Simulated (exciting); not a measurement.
## A series of single points on LaS

System: LaS (Fm-3m, 2 atoms in the cell).
Method: Kohn-Sham DFT of a periodic cell, PBEsol, all-electron LAPW+lo, shipped species files, no spin polarisation (exciting sodium).

The 7 runs differ only in the geometry, by an even scaling of the cell at fixed fractional positions. The structure derives from an entry of the Crystallography Open Database.

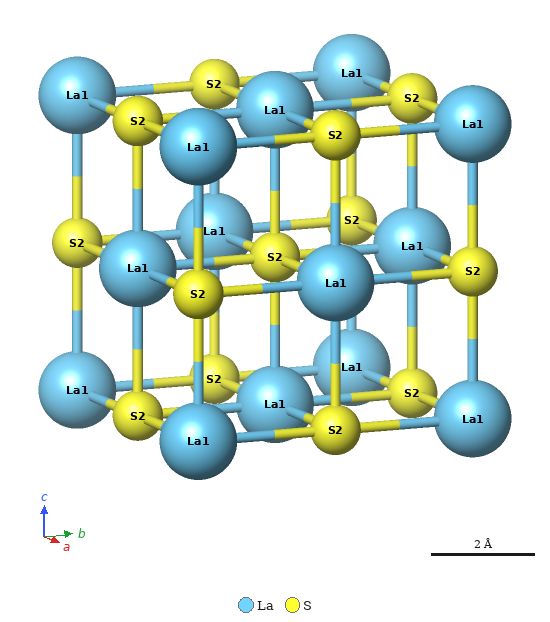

Figure 1. The structure of run 4 (ball-and-stick view of the cell 4 times as large as that of the calculation, set on its symmetry axes, seen slightly off an axis; atoms are numbered from 1 in the order of the input).

### Input of run 4
```
<input>
  <title>LaS</title>
  <structure speciespath="./" tshift="false">
    <crystal scale="1">
      <basevect>0.000000000000 5.531228366780 5.531228366780</basevect>
      <basevect>5.531228366780 0.000000000000 5.531228366780</basevect>
      <basevect>5.531228366780 5.531228366780 0.000000000000</basevect>
    </crystal>
    <species speciesfile="La.xml" rmt="2.3">
      <atom coord="0.000000000000 0.000000000000 0.000000000000"/>
    </species>
    <species speciesfile="S.xml" rmt="1.9">
      <atom coord="0.500000000000 0.500000000000 0.500000000000"/>
    </species>
  </structure>
  <groundstate do="fromscratch" ngridk="8 8 8" rgkmax="7.8" gmaxvr="14" lmaxapw="10" lmaxmat="10" lmaxvr="8" xctype="GGA_PBE_SOL" stype="Fermi Dirac" swidth="0.00183747" nempty="16" ValenceRelativity="iora*" epsengy="1e-05" epspot="1e-05" maxscl="60" tforce="true" outputlevel="normal"/>
</input>
```

Command:
```bash
OMP_NUM_THREADS=1 exciting_smp
```

Run 3 has the same physical settings and fractional positions; its lattice vectors (Å) are:
```
   0.000000    2.907355    2.907355
   2.907355    0.000000    2.907355
   2.907355    2.907355    0.000000
```

### Results, with one run withheld

```tsv
run	volume per atom (Å³)	free energy per atom, from the lowest run given (meV)
1	23.572	8.37
2	24.074	0.00
3	24.575	?
4	25.077	1.58
5	25.578	10.22
6	26.080	23.55
7	26.581	40.65
```

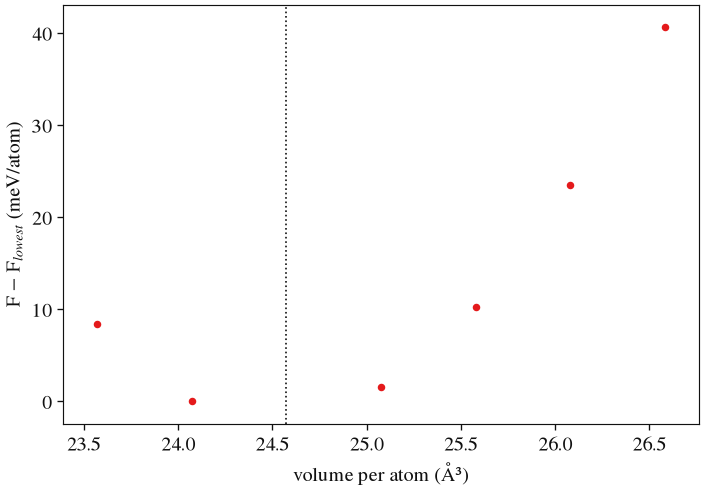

Figure 2. Free energy per atom of the runs given; the dotted line marks run 3.

Fit the runs given and predict run 3.

A cubic polynomial in V^(−2/3) (the Birch–Murnaghan form), fitted to the 6 runs given, misses them by at most 0.07 meV per atom. With x = V^(−2/3) − 0.11658 Å⁻², it reads F = 2.1771 − 4331.3 x + 1.0842e+06 x² + 2.8984e+06 x³ (meV per atom). At run 3 it gives −2.05 meV per atom, and the run itself gives −2.07. The fit has its minimum at 24.495 Å³ per atom, where V d²F/dV² gives 90 GPa: the bulk modulus at this level, since symmetry fixes the shape and the positions.

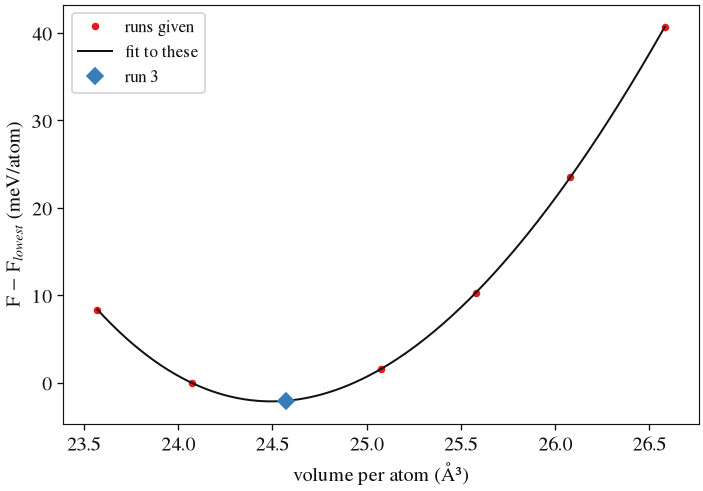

Figure 3. The fit and the withheld run.

### Some lines of the output (run 3)
```
[...]
 DOS at Fermi energy (states/Ha/cell)       :        35.18833062
 Absolute change in total energy   (target) :  0.300261E-03  ( 0.100000E-04)
 Total energy                               :     -8893.12612044
 Fermi energy                               :         0.37650127
 DOS at Fermi energy (states/Ha/cell)       :        35.18826414
 Absolute change in total energy   (target) :  0.444617E-04  ( 0.100000E-04)
 Total energy                               :     -8893.12612073
 DOS at Fermi energy (states/Ha/cell)       :        35.18831904
 Absolute change in total energy   (target) :  0.291690E-06  ( 0.100000E-04)
 Total energy                               :     -8893.12612055
 DOS at Fermi energy (states/Ha/cell)       :        35.18831499
 Absolute change in total energy   (target) :  0.184500E-06  ( 0.100000E-04)
 Total energy                               :     -8893.12612029
 DOS at Fermi energy (states/Ha/cell)       :        35.18831653
```

Notes: The cell holds an odd number of electrons but the run has no spin polarisation.

Wall time of the runs with 2 atoms in the input: PBEsol single point, 70 s; PBEsol equation of state (6 runs), 62 to 80 s each. They ran on one thread of Intel Xeon Platinum 8488C (Sapphire Rapids). This isn't a like-for-like benchmark. The hosts were shared, so the times are rough.
